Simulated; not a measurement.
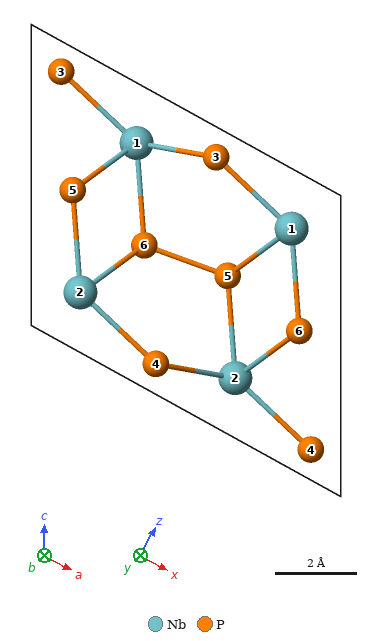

Energy scan for a crystal of NbP₂ (C2/m), in which the cell is strained along x alone, with the atoms kept at their fractional coordinates. x, y and z are the Cartesian axes of the input. The picture shows the reference cell. A ball-and-stick model of the conventional cell (2 times the calculation's cell), repeated 1 × 1 × 1 with one cell outlined, seen along the b axis. Lengths and directions refer to the drawn axes.

Level of theory: DFT PBEsol, scalar-relativistic, plane waves, PAW. Settings: plane-wave cutoff 420 eV; k-point mesh 16 × 16 × 8; occupations gaussian; smearing width 0.15 eV; no spin polarisation. Energies (free energies at the smearing named) are counted from the relaxed crystal.

Input
```yaml
crystal:
  lattice:
    - [4.409043082, -1.6201924173, 0.0091012879]
    - [4.409043082, 1.6201924173, 0.0091012879]
    - [-3.6397125303, 0.0, 6.5518155493]
  atoms:
    - { symbol: Nb, position: [0.8407426317, 0.8407426317, 0.799948567] }
    - { symbol: Nb, position: [0.1592573683, 0.1592573683, 0.200051433] }
    - { symbol: P, position: [0.5972124218, 0.5972124218, 0.8986468139] }
    - { symbol: P, position: [0.4027875782, 0.4027875782, 0.1013531861] }
    - { symbol: P, position: [0.1343831097, 0.1343831097, 0.5259152985] }
    - { symbol: P, position: [0.8656168903, 0.8656168903, 0.4740847015] }
basis:
  ecutwfc: 420
kpoints:
  mp_grid: { grid: [16, 16, 8] }
hamiltonian:
  xc: pbesol
scf:
  occupations: { method: gaussian, width: 0.15 }
output:
  forces: true
  stress: true
  eigenvalues: true
```

Run as
```bash
dft run input.yaml --threads 1 --pin off --max-ram 2560MiB --backend cpu --events-out ev --progress --plain --runs-dir out
```

What energies does the calculation give (the strain: −0.020, −0.010, 0.000, 0.005, 0.015)?

Answer.
| strain | ΔE (meV/atom) |
| --- | --- |
| −0.020 | 8.4 |
| −0.010 | 2.1 |
| 0.000 | 0.0 |
| 0.005 | 0.5 |
| 0.015 | 4.3 |

The lowest computed point lies at the strain 0.00 (0.0 meV/atom). At the ends of the scan the energy is 8.4 meV/atom (−0.02) and 4.3 meV/atom (0.015). The curvature at zero strain, (1/V) d²E/dε², is about 410 GPa; it is C₁₁ with clamped ions. The distortion keeps the space group C2/m. At the strain −0.02 the cell of the drawing goes a 8.818 → 8.642 Å, c 7.495 → 7.460 Å, β 118.9° → 118.4°.

As a plot:

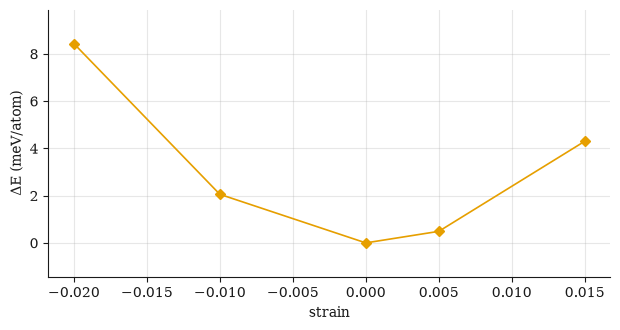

Time and hardware: 4 of the runs behind this (PBEsol single point; inputs of 6 atoms) took 54 to 74 s of wall time each, on one thread of Arm Neoverse V2. The hosts were shared with other jobs. The program was a development build.
